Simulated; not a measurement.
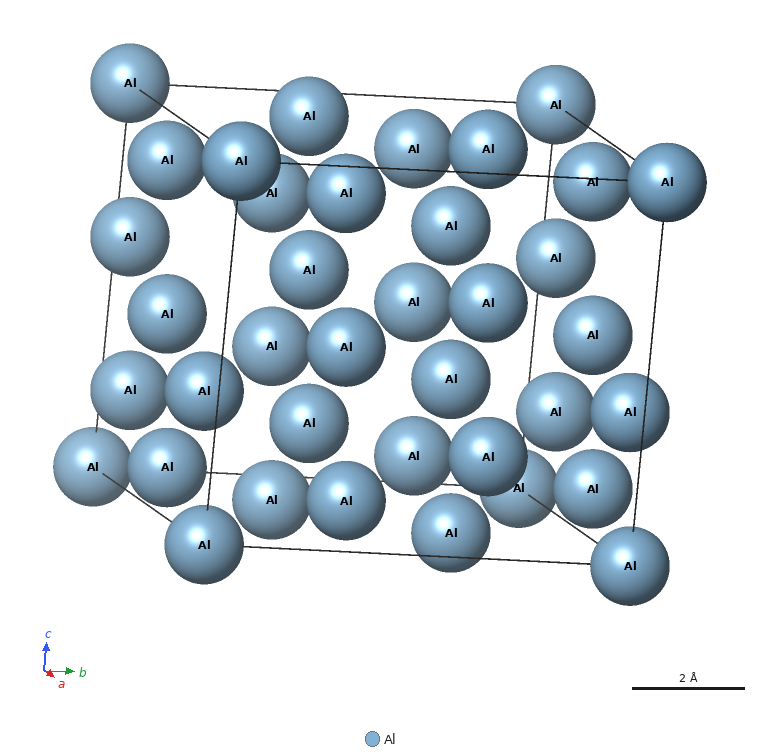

Figure 1. The structure as given in the input (spheres-only view of the cell of the calculation, seen slightly off an axis).

## Al: geometry relaxation (part 1 of 2)

Al (defect cell, 23 atoms in the cell), computed with DFT PBE, scalar-relativistic, plane waves, PAW, no spin polarisation.

The structure derives from a Materials Project entry. It belongs to a series of runs on one base structure; here: Al vacancy after atom 5 has jumped, atoms relaxed.

**The program's output**
```
Warning: output.stress: scf.convergence.dr2_threshold = 1e-7 eV (the SCF's general default) is looser than the 2.3e-9 eV advised for a printed stress (1e-10 eV for each atom of the cell: 23). What an SCF threshold leaves in a stress goes as its square root, and in the free energy as the threshold itself, and one threshold admits the most on a small cell: of the crystals measured, under no hybrid functional and no lock of the moments, on runs that ended without the residual-converged pass, on stresses that held no estimate of that error, the worst erred by over 100 MPa in a component at 1e-7 eV an atom and by under 5 at 1e-10. Every solve of this run answers to scf.convergence.dr2_threshold, and the tensor of one is reported: a single SCF on the reported geometry and on this run's grids (its basis.xc_grid and basis.ecutrho_ratio typed), with scf.convergence.dr2_threshold at 2.3e-9 eV or tighter, prints it and tightens no other solve. Else set scf.convergence.dr2_threshold to 2.3e-9 eV or tighter. The threshold is an SCF's pass mark: one that does not reach it within its budget of iterations ends unconverged, or closes short of it on a stop that the run arms, and scf.convergence.dr2_threshold's page says what that costs each kind of run
Engine: dft, aarch64-unknown-linux-gnu
Pseudopotentials: kind: paw
Pseudopotential: Al, paw, valence charge 3, recommended cutoff 420 eV (normal), Al.paw
Functional definition: PBE
  parameter kappa = 0.804
  parameter beta = 0.06672455060314922
  exchange = pbe_x(kappa = kappa, mu = beta*pi^2/3)
  correlation = pbe_c(beta = beta)
Crystal: 23 atoms, lattice volume = 406.268 Å³
Basis set: ecut = 420 eV, 7969 PW (Γ), exchange–correlation on 108×108×108 points (8 copies of the dense FFT grid, shifted against one another)
Bands: 58, of which v1, the nominal top of the filled ones, is band 35 counted from 1 (34 counted from 0)
Symmetry: 4 space group operations
Space group: C2/m (ITA 12), of the structure as read, at distance tolerance 7.4e-5 Å
k-points: 24 of 64
Non-local potential: Al, projectors of the file, l = 0: 2, l = 1: 2, l = 2: 1
PAW form: soft (Blöchl's): semilocal exchange-correlation on the pseudo side does not see the compensation charge
PAW one-centre angular grid: Al, 110 points (default); XC on 64 Gauss nodes
Initial density: superposition of atomic densities (neutral atoms: chi_scale 0, normalization atom), corrected by the library's trained network
Initial wavefunctions: pseudopotential atomic-orbital guess
Functional: x = pbe(κ = 0.804, μ = 0.2195149727645171), c = pbe(β = 0.06672455060314922)
SCF iter   1: F=—  HF=-12359.924918 eV  |F-HF|=—  |Δ(HF+E_count)|=         —  Δρ=1.06e-3  dr2=1.32e-2  ethr=1.77e-3  ⟨swp⟩=7.8  Hψ=7345  notcnv=0  defer=13
preconditioner: auto → Kerker (q_TF=auto, 2.030 Å⁻¹)  [metal: Δε(μ)=0.003 eV  Ē_g=6.442 eV  σ=0.100 eV  W_gap=0.01  n_scr=62 (ndim 8)  ℏωp=15.3 eV  f_vac=0.000  D(μ)=10.22/eV (n_scr^D=68)]
SCF iter   2: F=—  HF=-12359.924629 eV  |F-HF|=—  |Δ(HF+E_count)|=   2.89e-4  Δρ=6.47e-4  dr2=4.40e-3  ethr=1.92e-5  ⟨swp⟩=2.0  Hψ=2374  notcnv=0  defer=19
SCF iter   3: F=—  HF=-12359.923949 eV  |F-HF|=—  |Δ(HF+E_count)|=   6.80e-4  Δρ=1.00e-4  dr2=1.47e-4  ethr=6.38e-6  ⟨swp⟩=2.4  Hψ=1617  notcnv=0  defer=19
SCF iter   4: F=—  HF=-12359.923965 eV  |F-HF|=—  |Δ(HF+E_count)|=   1.54e-5  Δρ=4.29e-5  dr2=2.34e-5  ethr=2.13e-7  ⟨swp⟩=2.1  Hψ=1595  notcnv=0  defer=19
iter 5 did not close the SCF: its close was put off for the readings that it lacked (scf_convergence_deferred on its scf_iter line)
SCF iter   5: F=-12359.923974 eV  HF=-12359.923973 eV  |F-HF|=7.49e-7  |Δ(HF+E_count)|=   7.85e-6  Δρ=1.47e-5  dr2=2.21e-6  ethr=3.40e-8  ⟨swp⟩=2.0  Hψ=1625  notcnv=0  defer=19
SCF iter   6: F=-12359.923974 eV  HF=-12359.923974 eV  |F-HF|=5.75e-9  |Δ(HF+E_count)|=   1.14e-6  Δρ=2.69e-6  dr2=4.30e-8  ethr=3.20e-9  ⟨swp⟩=17.4  Hψ=11451  notcnv=0
SCF 1 converged in 6 iterations: F = -12359.923974 eV  dr2 = 4.30e-8
  greatest PAW one-centre occupation: 0.465 electrons in one spin orbital (limit 2), on the Al atom at site 19 (counted from 0), in its partial waves of l = 0
relax step   1: F+E_penalty+E_count = -12359.92397391 eV  Δ(F+E_penalty+E_count) = +0.000e0 eV  max|allowed force component| = 2.520e-1 eV/Å  Δτ_max = 0.0000 Å  (6 SCF iters, dr2 threshold 1.00e-5 eV, accepted)
Initial density: handed on by an earlier stage of this run
Initial wavefunctions: those handed on with the density
iter 1 solved again at ethr=2.75e-4 eV; its pass at ethr=3.10e-3 eV (dr2=1.90e-1 eV) is discarded
SCF iter   1: F=—  HF=-12360.254471 eV  |F-HF|=—  |Δ(HF+E_count)|=         —  Δρ=3.69e-3  dr2=1.92e-1  ethr=2.75e-4  ⟨swp⟩=1.1  Hψ=5549  notcnv=0  defer=361
preconditioner: auto → Kerker (q_TF=auto, 2.030 Å⁻¹)  [metal: Δε(μ)=0.030 eV  Ē_g=6.426 eV  σ=0.100 eV  W_gap=0.17  n_scr=62 (ndim 8)  ℏωp=15.3 eV  f_vac=0.000  D(μ)=9.17/eV (n_scr^D=62)]
SCF iter   2: F=—  HF=-12360.226575 eV  |F-HF|=—  |Δ(HF+E_count)|=   2.79e-2  Δρ=2.22e-3  dr2=6.41e-2  ethr=2.75e-4  ⟨swp⟩=1.0  Hψ=1031  notcnv=0  defer=361
SCF iter   3: F=—  HF=-12360.213683 eV  |F-HF|=—  |Δ(HF+E_count)|=   1.29e-2  Δρ=2.61e-4  dr2=3.30e-4  ethr=9.29e-5  ⟨swp⟩=2.2  Hψ=1562  notcnv=0  defer=361
SCF iter   4: F=—  HF=-12360.213627 eV  |F-HF|=—  |Δ(HF+E_count)|=   5.62e-5  Δρ=4.92e-5  dr2=2.55e-5  ethr=4.79e-7  ⟨swp⟩=2.4  Hψ=2174  notcnv=0  defer=361
SCF iter   5: F=-12360.213627 eV  HF=-12360.213627 eV  |F-HF|=1.79e-7  |Δ(HF+E_count)|=   3.45e-7  Δρ=1.59e-5  dr2=2.42e-6  ethr=5.75e-9  ⟨swp⟩=19.8  Hψ=12189  notcnv=0
SCF 2 converged in 5 iterations: F = -12360.213627 eV  dr2 = 2.42e-6
  Residual-converged pass: ⟨swp⟩=1.0  Hψ=1488  notcnv=0  max |occ|·‖R‖ = 7.0e-9 eV (tolerance 1.0e-8 eV)  dr2=2.42e-6  dr2_onsite=3.60e-9  max |Δocc| = 1.1e-10
  greatest PAW one-centre occupation: 0.464 electrons in one spin orbital (limit 2), on the Al atom at site 19 (counted from 0), in its partial waves of l = 0
relax step   2: F+E_penalty+E_count = -12360.21362668 eV  Δ(F+E_penalty+E_count) = -2.897e-1 eV  max|allowed force component| = 1.970e-1 eV/Å  Δτ_max = 0.1490 Å  (5 SCF iters, dr2 threshold 3.97e-6 eV, accepted)
iter 1 solved again at ethr=3.10e-4 eV; its pass at ethr=3.10e-3 eV (dr2=2.14e-1 eV) is discarded
SCF iter   1: F=—  HF=-12360.479856 eV  |F-HF|=—  |Δ(HF+E_count)|=         —  Δρ=4.62e-3  dr2=2.17e-1  ethr=3.10e-4  ⟨swp⟩=1.0  Hψ=5805  notcnv=0  defer=308
preconditioner: auto → Kerker (q_TF=auto, 2.030 Å⁻¹)  [metal: Δε(μ)=0.030 eV  Ē_g=6.422 eV  σ=0.100 eV  W_gap=0.17  n_scr=62 (ndim 8)  ℏωp=15.3 eV  f_vac=0.000  D(μ)=8.90/eV (n_scr^D=58)]
SCF iter   2: F=—  HF=-12360.452563 eV  |F-HF|=—  |Δ(HF+E_count)|=   2.73e-2  Δρ=2.84e-3  dr2=7.43e-2  ethr=3.10e-4  ⟨swp⟩=1.0  Hψ=1029  notcnv=0  defer=308
SCF iter   3: F=—  HF=-12360.439298 eV  |F-HF|=—  |Δ(HF+E_count)|=   1.33e-2  Δρ=3.18e-4  dr2=5.69e-4  ethr=1.08e-4  ⟨swp⟩=2.6  Hψ=1727  notcnv=0  defer=308
SCF iter   4: F=—  HF=-12360.439114 eV  |F-HF|=—  |Δ(HF+E_count)|=   1.84e-4  Δρ=5.72e-5  dr2=3.38e-5  ethr=8.24e-7  ⟨swp⟩=2.2  Hψ=2157  notcnv=0  defer=346
SCF iter   5: F=—  HF=-12360.439114 eV  |F-HF|=—  |Δ(HF+E_count)|=   6.11e-7  Δρ=2.01e-5  dr2=2.94e-6  ethr=3.52e-9  ⟨swp⟩=18.8  Hψ=13041  notcnv=0
SCF iter   6: F=-12360.439114 eV  HF=-12360.439114 eV  |F-HF|=4.31e-8  |Δ(HF+E_count)|=   3.84e-7  Δρ=2.80e-6  dr2=8.75e-8  ethr=3.52e-9  ⟨swp⟩=8.9  Hψ=7811  notcnv=0
SCF 3 converged in 6 iterations: F = -12360.439114 eV  dr2 = 8.75e-8
  greatest PAW one-centre occupation: 0.462 electrons in one spin orbital (limit 2), on the Al atom at site 15 (counted from 0), in its partial waves of l = 0
relax step   3: F+E_penalty+E_count = -12360.43911412 eV  Δ(F+E_penalty+E_count) = -2.255e-1 eV  max|allowed force component| = 1.528e-1 eV/Å  Δτ_max = 0.1954 Å  (6 SCF iters, dr2 threshold 2.43e-6 eV, accepted)
iter 1 solved again at ethr=2.61e-4 eV; its pass at ethr=3.10e-3 eV (dr2=1.80e-1 eV) is discarded
SCF iter   1: F=—  HF=-12360.648771 eV  |F-HF|=—  |Δ(HF+E_count)|=         —  Δρ=5.21e-3  dr2=1.83e-1  ethr=2.61e-4  ⟨swp⟩=1.0  Hψ=5670  notcnv=0  defer=319
preconditioner: auto → Kerker (q_TF=auto, 2.030 Å⁻¹)  [metal: Δε(μ)=0.016 eV  Ē_g=6.431 eV  σ=0.100 eV  W_gap=0.09  n_scr=62 (ndim 8)  ℏωp=15.3 eV  f_vac=0.000  D(μ)=8.37/eV (n_scr^D=52)]
SCF iter   2: F=—  HF=-12360.629732 eV  |F-HF|=—  |Δ(HF+E_count)|=   1.90e-2  Δρ=3.24e-3  dr2=6.43e-2  ethr=2.61e-4  ⟨swp⟩=1.0  Hψ=1043  notcnv=0  defer=319
SCF iter   3: F=—  HF=-12360.619547 eV  |F-HF|=—  |Δ(HF+E_count)|=   1.02e-2  Δρ=2.65e-4  dr2=4.07e-4  ethr=9.32e-5  ⟨swp⟩=2.8  Hψ=1718  notcnv=0  defer=319
SCF iter   4: F=—  HF=-12360.619283 eV  |F-HF|=—  |Δ(HF+E_count)|=   2.64e-4  Δρ=4.08e-5  dr2=1.27e-5  ethr=5.90e-7  ⟨swp⟩=2.5  Hψ=2087  notcnv=0  defer=327
SCF iter   5: F=-12360.619282 eV  HF=-12360.619282 eV  |F-HF|=1.11e-7  |Δ(HF+E_count)|=   7.24e-7  Δρ=1.29e-5  dr2=1.13e-6  ethr=1.84e-8  ⟨swp⟩=18.3  Hψ=11441  notcnv=0
SCF 4 converged in 5 iterations: F = -12360.619282 eV  dr2 = 1.13e-6
  greatest PAW one-centre occupation: 0.462 electrons in one spin orbital (limit 2), on the Al atom at site 20 (counted from 0), in its partial waves of l = 0
relax step   4: F+E_penalty+E_count = -12360.61928197 eV  Δ(F+E_penalty+E_count) = -1.802e-1 eV  max|allowed force component| = 2.425e-1 eV/Å  Δτ_max = 0.1988 Å  (5 SCF iters, dr2 threshold 1.40e-5 eV, accepted)
SCF iter   1: F=—  HF=-12360.717753 eV  |F-HF|=—  |Δ(HF+E_count)|=         —  Δρ=2.68e-3  dr2=5.58e-2  ethr=6.31e-4  ⟨swp⟩=3.1  Hψ=3700  notcnv=0  defer=342
preconditioner: auto → Kerker (q_TF=auto, 2.030 Å⁻¹)  [metal: Δε(μ)=0.014 eV  Ē_g=6.439 eV  σ=0.100 eV  W_gap=0.08  n_scr=62 (ndim 8)  ℏωp=15.3 eV  f_vac=0.000  D(μ)=8.06/eV (n_scr^D=44)]
SCF iter   2: F=—  HF=-12360.709195 eV  |F-HF|=—  |Δ(HF+E_count)|=   8.56e-3  Δρ=1.67e-3  dr2=2.05e-2  ethr=8.08e-5  ⟨swp⟩=1.0  Hψ=1610  notcnv=0  defer=340
SCF iter   3: F=—  HF=-12360.704836 eV  |F-HF|=—  |Δ(HF+E_count)|=   4.36e-3  Δρ=1.51e-4  dr2=2.28e-4  ethr=2.96e-5  ⟨swp⟩=2.3  Hψ=1635  notcnv=0  defer=340
SCF iter   4: F=-12360.704796 eV  HF=-12360.704802 eV  |F-HF|=6.68e-6  |Δ(HF+E_count)|=   3.41e-5  Δρ=5.97e-5  dr2=1.96e-5  ethr=5.12e-8  ⟨swp⟩=16.8  Hψ=12160  notcnv=0
SCF 5 converged in 4 iterations: F = -12360.704796 eV  dr2 = 1.96e-5
relax step   5: F+E_penalty+E_count = -12360.70479562 eV  Δ(F+E_penalty+E_count) = -8.551e-2 eV  max|allowed force component| = 1.858e-2 eV/Å  Δτ_max = 0.1301 Å  (4 SCF iters, dr2 threshold 3.54e-5 eV, accepted)
iter 1 solved again at ethr=2.86e-8 eV; its pass at ethr=3.10e-3 eV (dr2=1.97e-5 eV) is discarded
SCF iter   1: F=—  HF=-12360.704992 eV  |F-HF|=—  |Δ(HF+E_count)|=         —  Δρ=5.97e-5  dr2=1.97e-5  ethr=2.86e-8  ⟨swp⟩=1.0  Hψ=3408  notcnv=0
preconditioner: auto → Kerker (q_TF=auto, 2.030 Å⁻¹)  [metal: Δε(μ)=0.012 eV  Ē_g=6.438 eV  σ=0.100 eV  W_gap=0.07  n_scr=62 (ndim 8)  ℏωp=15.3 eV  f_vac=0.000  D(μ)=8.09/eV (n_scr^D=44)]
SCF iter   2: F=—  HF=-12360.704801 eV  |F-HF|=—  |Δ(HF+E_count)|=   1.91e-4  Δρ=3.77e-5  dr2=7.60e-6  ethr=2.86e-8  ⟨swp⟩=1.0  Hψ=1052  notcnv=0
SCF iter   3: F=—  HF=-12360.704800 eV  |F-HF|=—  |Δ(HF+E_count)|=   6.91e-7  Δρ=3.71e-6  dr2=1.43e-7  ethr=1.10e-8  ⟨swp⟩=2.3  Hψ=1683  notcnv=0
SCF iter   4: F=-12360.704800 eV  HF=-12360.704800 eV  |F-HF|=2.73e-9  |Δ(HF+E_count)|=   5.18e-9  Δρ=1.06e-6  dr2=1.11e-8  ethr=1.45e-10  ⟨swp⟩=8.9  Hψ=7321  notcnv=0
SCF 6 converged in 4 iterations: F = -12360.704800 eV  dr2 = 1.11e-8
relax step   6: F+E_penalty+E_count = -12360.70480008 eV  Δ(F+E_penalty+E_count) = -4.464e-6 eV  max|allowed force component| = 1.874e-2 eV/Å  Δτ_max = 0.0000 Å  (4 SCF iters, accepted)
```

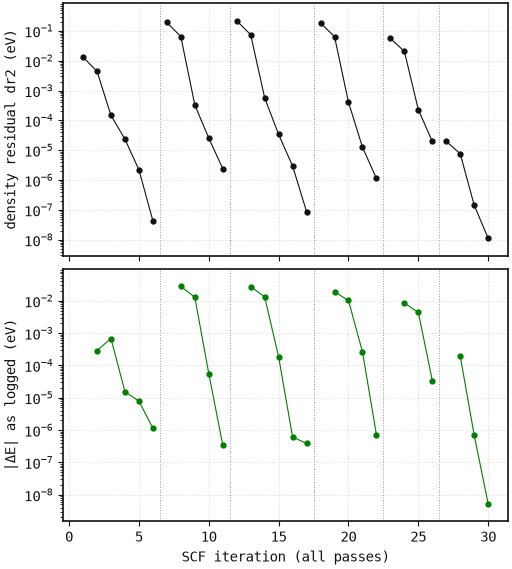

Figure 2. Convergence of the self-consistent field: density residual dr2 and size of the energy change against the SCF iteration. The dotted lines part the SCF passes of the relaxation: geometry steps, rejected trials and re-solves on a re-selected basis. The 6 passes take 4 to 6 iterations each, 30 in all.

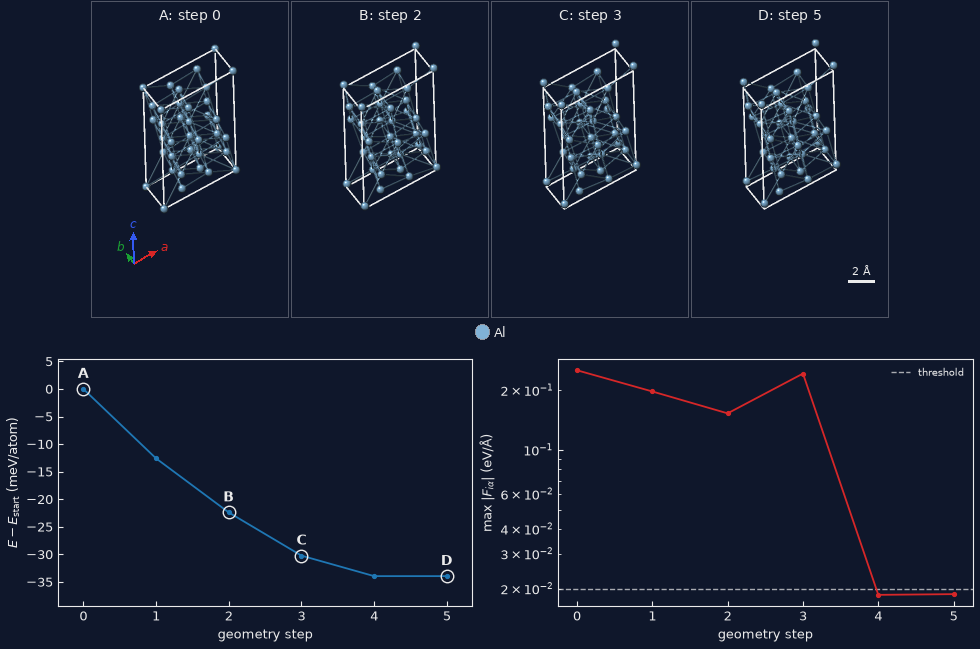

Figure 3. Frames of the relaxation (ball-and-stick view of the cell of the calculation, seen slightly off an axis) above the curves, on which the letters mark them (the first geometry is step 0 here and step 1 in the log).

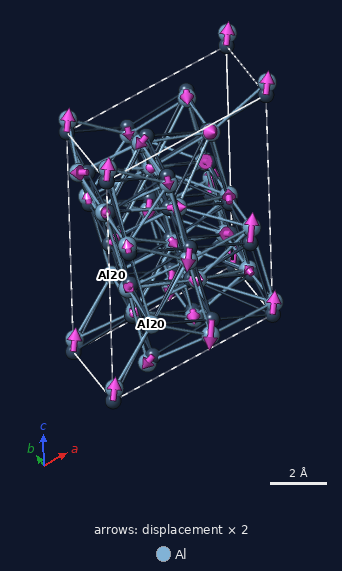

Figure 4. Start (faint) and end (solid) with the displacements as pink arrows, magnified 2 times (ball-and-stick view of the cell of the calculation, seen slightly off an axis). The largest moves, 0.57 Å, are those of Al14 and Al21. The lattice vectors keep their values. Distances before and after: Al1–Al21 3.235 → 2.761 Å, Al13–Al20 3.235 → 2.835 Å, Al10–Al17 3.235 → 2.843 Å, Al11–Al13 3.235 → 2.875 Å. The energy falls by 33.9 meV per atom in 5 geometry steps. The largest force component goes from 0.25 to 0.019 eV/Å. (Atoms are counted from 1 in the order of the input.)

```
SCF converged after 4 iterations
Free energy (F): -12360.704800 eV
Harris-Foulkes:  -12360.704800 eV  (|F-HF|=2.73e-9)
Internal energy: -12360.664352 eV  (E = F + TS)
E sigma→0 (E₀):  -12360.684576 eV
Entropy (-TS):   -0.040448 eV (-1.759 meV/atom)
Fermi energy:    7.227625 eV
--- Per-component energies (eV) ---
  E_band       = 205.432413
  E_kinetic    = 504.069630
  E_local      = 186.439015  (includes V_loc(G=0)·N_el)
  E_nonlocal   = 239.413583
  E_hartree    = 6.539807
  E_xc         = -905.124553
  E_vxc        = -654.342459  (∫ρ·V_xc dr)
  E_paw        = -10747.494354  (= ΣΔE_a)
  E_vpaw       = -83.226571  (= ΣTr[D̂ρ^β])
  E_aug_tail   = -0.000047  (compensation charges beyond the density's cutoff)
  E_ewald      = -1644.507432
  E_smearing   = -0.040448  (= −TS)
  E_closure    = 0.000000  (closes the sum)
  Σ components = -12360.704800   (vs F -12360.704800, Δ=0.00e0)
--- Forces (eV/Å), atoms counted from 1 ---
  atom   1  Al    -0.00173758    -0.00457852     0.00361535
  atom   2  Al    -0.00309312     0.00309312     0.00000000
  atom   3  Al     0.00457852     0.00173758    -0.00361535
  atom   4  Al    -0.01874004    -0.01874004     0.01269407
  atom   5  Al    -0.00457852    -0.00173758     0.00361535
  atom   6  Al     0.00309312    -0.00309312    -0.00000000
  atom   7  Al     0.00173758     0.00457852    -0.00361535
  atom   8  Al     0.00713608    -0.00049969     0.00223074
  atom   9  Al    -0.00049969     0.00713608     0.00223074
  atom  10  Al     0.00295931     0.00548520     0.00622285
  atom  11  Al    -0.00008628     0.00008628     0.00000000
  atom  12  Al     0.01874004     0.01874004    -0.01269407
  atom  13  Al     0.00350123     0.00350123     0.00991277
  atom  14  Al     0.00991640     0.00991640     0.00118418
  atom  15  Al     0.00548520     0.00295931     0.00622285
  atom  16  Al     0.00008628    -0.00008628    -0.00000000
  atom  17  Al    -0.00295931    -0.00548520    -0.00622285
  atom  18  Al    -0.00548520    -0.00295931    -0.00622285
  atom  19  Al    -0.00713608     0.00049969    -0.00223074
  atom  20  Al     0.00000000     0.00000000     0.00000000
  atom  21  Al    -0.00991640    -0.00991640    -0.00118418
  atom  22  Al     0.00049969    -0.00713608    -0.00223074
  atom  23  Al    -0.00350123    -0.00350123    -0.00991277
  max |Σ_I F_I| component: 1.73e-18 eV/Å
--- Stress (GPa, compression-positive) ---
       -2.379771       0.276019      -0.110016
        0.276019      -2.379771      -0.110016
       -0.110016      -0.110016      -1.124015
  P = ⅓ Tr σ = -1.9612 GPa (-19.612 kbar)
--- Band table (eV; the first three rows and the last of 24) ---
  k-point 0: bands = ["-3.4610", "-0.8924", "-0.8234", "-0.3992", "-0.3334", "-0.1735", "-0.1219", "-0.0745", "0.0757", "0.6989", "0.7115", "0.7909", "1.0771", "2.1704", "2.1887", "2.2535", "2.3489", "3.8938", "4.1110", "4.3577", "4.5529", "5.5693", "5.6246", "5.8084", "5.8161", "6.2097", "6.3255", "6.3273", "6.5148", "6.5346", "6.5714", "6.6628", "6.6644", "6.6845", "6.6893", "6.9985", "7.0517", "7.4299", "7.8922", "8.5543", "8.7297", "8.8380", "8.9395", "9.0074", "9.1381", "9.3367", "9.4704", "9.5530", "9.5631", "9.6214", "9.6726", "9.7581", "9.9644", "10.0346", "10.0875", "10.1025", "10.3696", "10.4054"]
  k-point 1: bands = ["-3.2976", "-1.9800", "-0.4396", "-0.2793", "-0.2227", "-0.2213", "0.0189", "0.1843", "0.4381", "0.5592", "0.6869", "1.0736", "1.1760", "1.7164", "1.9939", "2.5513", "2.7728", "3.6100", "3.7188", "4.4462", "4.6948", "4.9238", "5.4372", "5.4726", "5.8204", "5.8541", "5.9925", "6.0720", "6.1223", "6.2253", "6.3502", "6.6483", "7.0487", "7.4664", "7.5202", "7.6305", "7.6813", "8.2377", "8.3580", "8.4122", "8.5949", "8.6646", "8.7348", "8.7564", "8.8737", "8.9119", "9.0937", "9.1545", "9.3053", "9.4415", "9.5219", "9.7688", "10.0387", "10.1005", "10.3082", "10.4638", "10.5124", "10.6497"]
```

Timing: the PBE relaxation behind this (23 atoms in its input) needed 73 s (wall time) on 4 threads of Arm Neoverse V1, with a peak memory of 1.2 GiB. Launch command: `dft run input.yaml --threads 4 --pin off --max-ram 9216MiB --backend cpu --events-out ev --progress --plain --runs-dir out`. The host was shared, and the program was a development build.
